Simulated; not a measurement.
# Single-point calculation of B32N33 (part 1 of 3)

- system: B32N33 (defect cell, 65 atoms in the cell)
- method: DFT PBE, scalar-relativistic, plane waves, PAW, spin-polarised

The structure derives from a Materials Project entry.

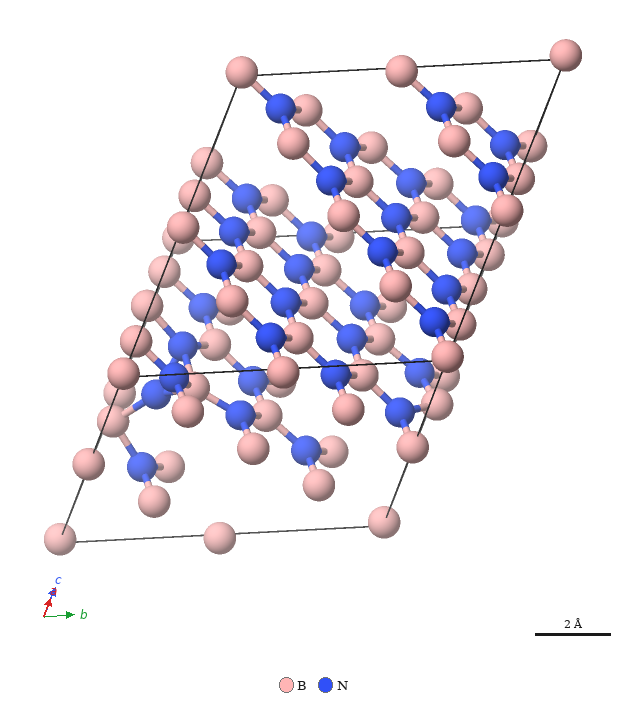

The structure (ball-and-stick view of the cell of the calculation, seen at an oblique angle). An atom can appear more than once, as a periodic image.

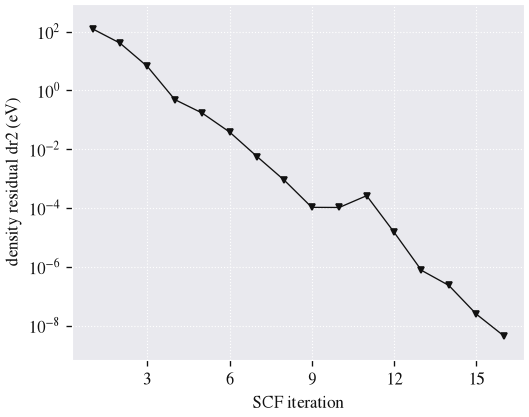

Convergence of the self-consistent field: density residual dr2 against the SCF iteration. The residual comes down, with one marked jump up, by a factor of about 2.5, at step 11.

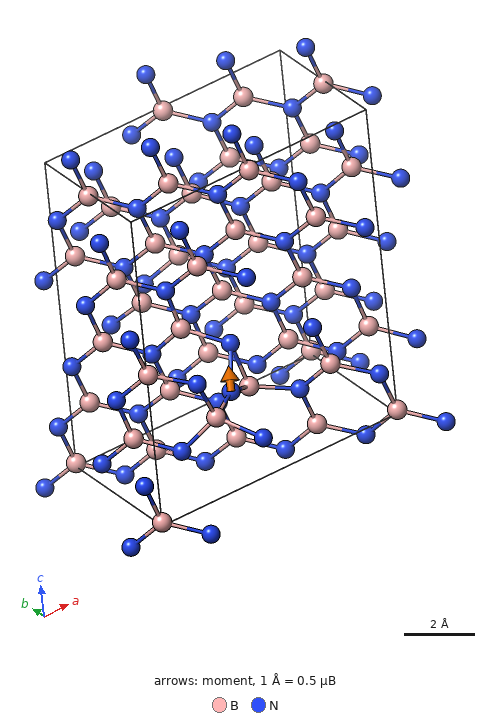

Magnetic moments of the sites as orange arrows (ball-and-stick view of the cell of the calculation, seen slightly off an axis; bonded neighbours outside the cell are drawn too); small moments hardly show. The run is collinear, so the axis drawn is arbitrary. Site moments: N65 (0.39 μB). They are counted near the atoms and needn't add up to the moment of the cell. Atoms are counted from 1 in the order of the input.

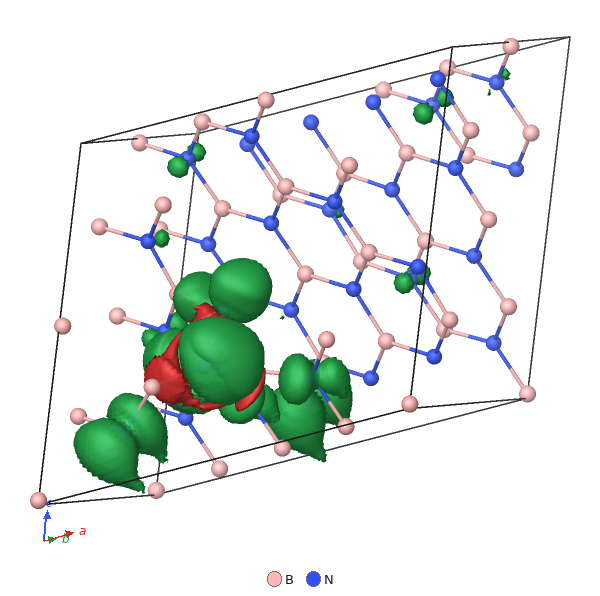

Isosurfaces of the spin density at +0.006 (green) and −0.006 e/Å³ (red), seen at an oblique angle. Sticks mark near contacts. The outline is the calculation cell. The largest spin moments sit on N: +0.4 μB in one cell of 65 atoms: a single local moment. The cell of the calculation (65 atoms) carries 1.0 μB net. The plotted fields are those of the smooth pseudo-waves, so they aren't physical inside the PAW spheres.

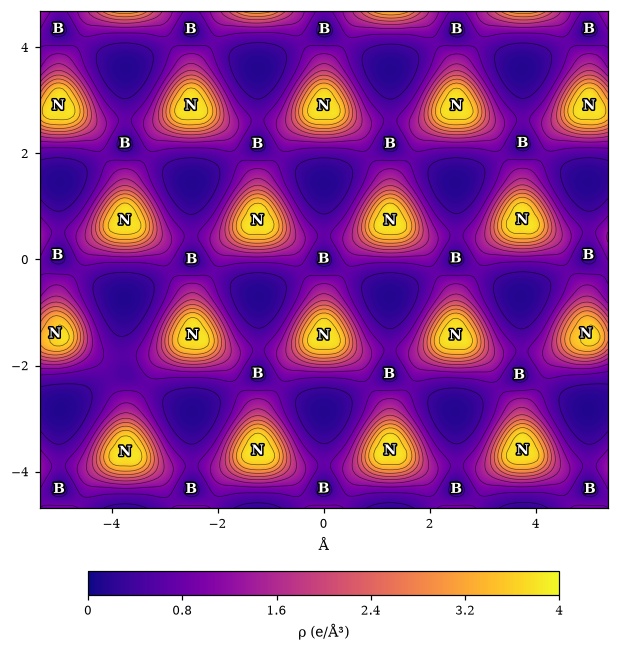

Valence electron density on the (111) plane of the calculation cell. Atoms in the plane: B and N. B–N (1.42 Å): the density is about 1.9 e/Å³ at the midpoint. B–N (1.46 Å): ρ is about 1.7 e/Å³ halfway. B–N (1.49 Å): ρ at the midpoint is about 1.7 e/Å³. Away from the nuclei the density in this plane falls to 0.13 e/Å³ at its lowest.

These pictures come from the run below.

The input
```yaml
crystal:
  lattice:
    - [-5.004487, -2.889342, 6.745869]
    - [5.004487, -2.889342, 6.745869]
    - [0.0, 5.778684, 6.745869]
  atoms:
    - { symbol: B, position: [0.9972666303, 0.4967206485, 0.5095474585] }
    - { symbol: B, position: [0.2560183674, 0.7573501503, 0.4926217106] }
    - { symbol: B, position: [0.2521276561, 0.5021701987, 0.7383821877] }
    - { symbol: B, position: [0.5039395094, 0.5038394249, 0.4901367327] }
    - { symbol: B, position: [0.7485446978, 0.745362429, 0.5094935763] }
    - { symbol: B, position: [1.0078279044, 1.0055155296, 0.4925968444] }
    - { symbol: B, position: [0.2382756339, 0.2470568579, 0.5132709966] }
    - { symbol: B, position: [0.7481442142, 0.4962770654, 0.7598048407] }
    - { symbol: B, position: [1.0035034991, 0.7530205579, 0.7398167521] }
    - { symbol: B, position: [0.2494993721, 0.9976311202, 0.7633746591] }
    - { symbol: B, position: [1.0007037898, 0.5006152663, 0.987405724] }
    - { symbol: B, position: [0.250504009, 0.7485537901, 1.0121000436] }
    - { symbol: B, position: [0.2489464991, 0.4967164701, 0.2577027661] }
    - { symbol: B, position: [0.4989151964, 0.9864446463, 0.5132005973] }
    - { symbol: B, position: [0.7543648744, 0.2534746601, 0.4901464459] }
    - { symbol: B, position: [0.500867059, 0.7465057513, 0.762984542] }
    - { symbol: B, position: [0.7526268892, 1.0016198605, 0.738354391] }
    - { symbol: B, position: [0.9984123271, 0.2490374341, 0.7630380393] }
    - { symbol: B, position: [0.4991699176, 0.4980211605, 1.009887801] }
    - { symbol: B, position: [0.7510702548, 0.7501933364, 0.9873807938] }
    - { symbol: B, position: [1.0004354353, 0.998642008, 1.0121126155] }
    - { symbol: B, position: [0.248905942, 0.2499087784, 0.9864237493] }
    - { symbol: B, position: [0.7517123186, 0.5012128541, 0.2383342438] }
    - { symbol: B, position: [0.9996662094, 0.7477952843, 0.2606883015] }
    - { symbol: B, position: [0.2715050122, 1.0209870204, 0.2530217532], spin: 0.2 }
    - { symbol: B, position: [0.5023565449, 0.2518703836, 0.739456522] }
    - { symbol: B, position: [0.5003627876, 0.9983848269, 0.9863579931] }
    - { symbol: B, position: [0.74985982, 0.2472563372, 1.0098602516] }
    - { symbol: B, position: [0.5020440691, 0.7511404078, 0.2376959451] }
    - { symbol: B, position: [0.7485378142, 0.9970169704, 0.2576310408] }
    - { symbol: B, position: [1.0016963461, 0.2515780149, 0.2377238276] }
    - { symbol: B, position: [0.4866599994, 0.2348202944, 0.2341071949], spin: 0.2 }
    - { symbol: "N", position: [0.6672660007, 0.161527572, 0.1729875884] }
    - { symbol: "N", position: [0.9169961892, 0.4173773419, 0.1537964189] }
    - { symbol: "N", position: [0.9218201241, 0.1714333066, 0.4082207996] }
    - { symbol: "N", position: [0.1648838519, 0.1679728777, 0.1519774918] }
    - { symbol: "N", position: [0.4135053052, 0.4154884241, 0.1730844471] }
    - { symbol: "N", position: [0.6678261488, 0.6664572475, 0.1537549044] }
    - { symbol: "N", position: [0.916638566, 0.9143452173, 0.177788774] }
    - { symbol: "N", position: [0.4003795802, 0.1485714365, 0.4239945177], spin: 0.2 }
    - { symbol: "N", position: [0.6701092221, 0.4196167152, 0.4066791976] }
    - { symbol: "N", position: [0.9149888039, 0.6631207572, 0.4261750948] }
    - { symbol: "N", position: [0.6694224378, 0.1689817525, 0.6558984281] }
    - { symbol: "N", position: [0.9150091076, 0.4133283385, 0.6762357631] }
    - { symbol: "N", position: [0.9173808715, 0.1650793826, 0.9283894104] }
    - { symbol: "N", position: [0.1662156141, 0.6647591511, 0.1777922937] }
    - { symbol: "N", position: [0.4184181201, 0.9143133469, 0.151918338], spin: 0.2 }
    - { symbol: "N", position: [0.1630921417, 0.4113741015, 0.4248962103] }
    - { symbol: "N", position: [0.4219260293, 0.6713240186, 0.4082289408] }
    - { symbol: "N", position: [0.663207449, 0.9111924074, 0.4248409743] }
    - { symbol: "N", position: [0.1654775431, 0.1651869513, 0.6805756574] }
    - { symbol: "N", position: [0.4194532806, 0.4189315392, 0.6558989081] }
    - { symbol: "N", position: [0.6651835024, 0.6631113682, 0.6762125825] }
    - { symbol: "N", position: [0.920577421, 0.9199369904, 0.6569326442] }
    - { symbol: "N", position: [0.4177431292, 0.1672584456, 0.9042514371] }
    - { symbol: "N", position: [0.665018988, 0.4131487078, 0.9252668351] }
    - { symbol: "N", position: [0.9187079029, 0.6682306062, 0.9050934572] }
    - { symbol: "N", position: [0.1769668933, 0.9264699296, 0.4153240166] }
    - { symbol: "N", position: [0.1704484627, 0.6701153786, 0.6569608316] }
    - { symbol: "N", position: [0.4169832347, 0.9135605784, 0.6804436801] }
    - { symbol: "N", position: [0.1664780592, 0.4167836531, 0.9025769766] }
    - { symbol: "N", position: [0.416961265, 0.6655154835, 0.9283889654] }
    - { symbol: "N", position: [0.6672176228, 0.9159390462, 0.9025158114] }
    - { symbol: "N", position: [0.166432129, 0.9145597994, 0.9280152198] }
    - { symbol: "N", position: [0.3752853964, 0.1240591393, 0.2797440013], spin: 0.39 }
magnetization:
  spin_polarized: true
basis:
  ecutwfc: 420
  fft_grid_basis: typed
kpoints:
  mp_grid: { grid: [3, 3, 3] }
hamiltonian:
  xc: pbe
  pseudopotentials: { kind: paw }
scf:
  occupations: { method: gaussian, width: 0.05 }
output:
  forces: true
  stress: false
  eigenvalues: true
  bader: true
  write_density: true
  volumetric_format: npy
  populations: true
```

Launch command:
```bash
dft run input.yaml --threads 4 --pin off --max-ram 10240MiB --backend cpu --events-out ev --progress --plain --runs-dir out
```

Log
```
Engine: dft, aarch64-unknown-linux-gnu
Pseudopotentials: kind: paw
Pseudopotential: B, paw, valence charge 3, recommended cutoff 420 eV (normal), B.paw
Pseudopotential: N, paw, valence charge 5, recommended cutoff 420 eV (normal), N.paw
Functional definition: PBE
  parameter kappa = 0.804
  parameter beta = 0.06672455060314922
  exchange = pbe_x(kappa = kappa, mu = beta*pi^2/3)
  correlation = pbe_c(beta = beta)
Crystal: 65 atoms, lattice volume = 585.258 Å³
Basis set: ecut = 420 eV, 11429 PW (Γ), exchange–correlation on 120×120×120 points (8 copies of the dense FFT grid, shifted against one another)
Bands: 197, of which v1, the nominal top of the filled ones, is band 131 counted from 1 (130 counted from 0)
Symmetry: 1 space group operations
Space group: P1 (ITA 1), of the structure as read, at distance tolerance 8.4e-5 Å
Magnetic group: BNS 1.1 (UNI 1), of the structure as read, at distance tolerance 8.4e-5 Å
k-points: 14 of 27 (time reversal used)
Non-local potential: B, projectors of the file, l = 0: 2, l = 1: 2, l = 2: 1
Non-local potential: N, projectors of the file, l = 0: 2, l = 1: 2, l = 2: 1
PAW form: soft (Blöchl's): semilocal exchange-correlation on the pseudo side does not see the compensation charge
PAW one-centre angular grid: B, 110 points (default); XC on 64 Gauss nodes
PAW one-centre angular grid: N, 110 points (default); XC on 64 Gauss nodes
Initial density: superposition of atomic densities (chi_scale 0.1, normalization cell, long waves kept (reshape's long-wave potential 0.14 eV rms))
Starting moments: Σ|m| = 1.19 μB on 5 of 65 sites
Initial wavefunctions: pseudopotential atomic-orbital guess
Functional: x = pbe(κ = 0.804, μ = 0.2195149727645171), c = pbe(β = 0.06672455060314922)
```

Timing: the run behind this (65 atoms in its input) needed 13 min of wall time on 4 threads of Arm Neoverse N1, with a peak memory of 3.8 GiB. The host was shared, and the program was a development build.
